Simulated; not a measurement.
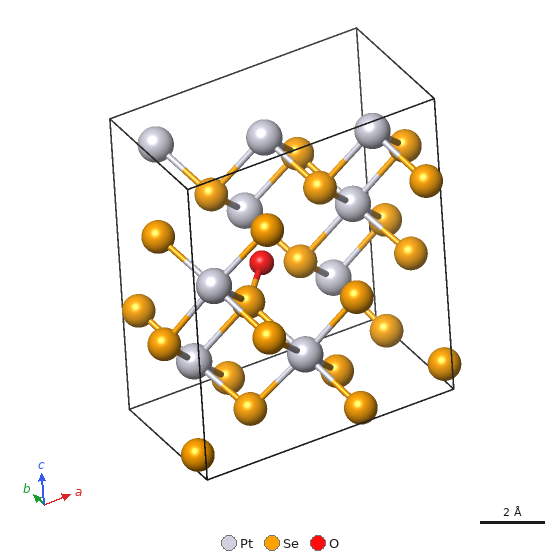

This ball-and-stick model is shown slightly off an axis. The lines enclose the supercell; boundary atoms appear with their images. The host is PtSe2, in a cell of 27 sites, and the cell carries a charge of -2.

Identify the point defect.

An interstitial oxygen atom. It is bonded to one Se at about 1.7 Å.

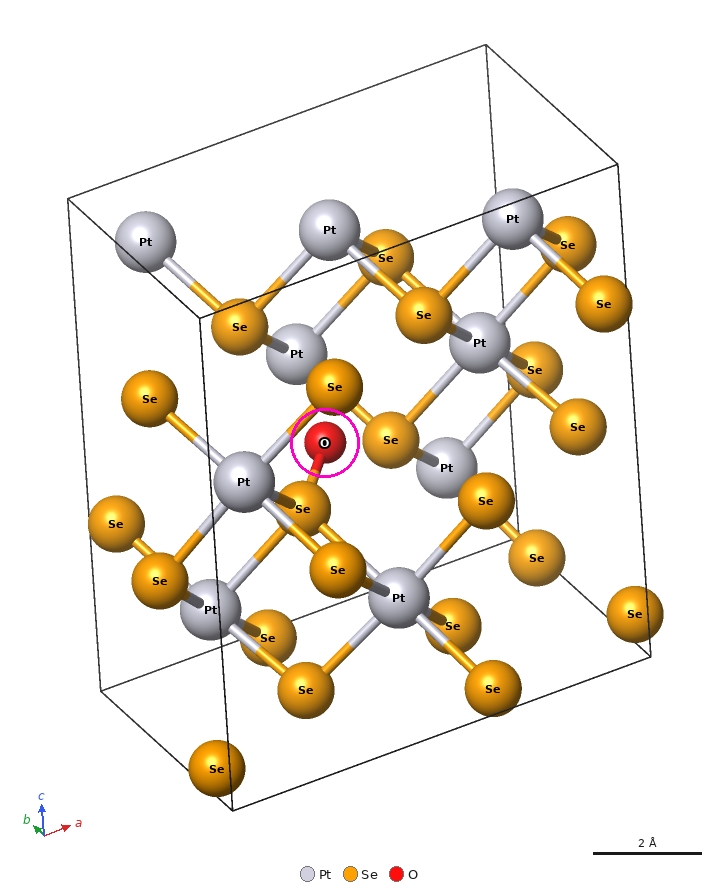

The same cell with a ring at the defect's site.

The atoms were relaxed in the host's cell with DFT PBE, scalar-relativistic, plane waves, PAW.

A run of the PBE relaxation behind this took 4.6 min of wall time on 4 threads of Intel Xeon Platinum 8259CL (Skylake/Cascade Lake). Shared machine; development build.
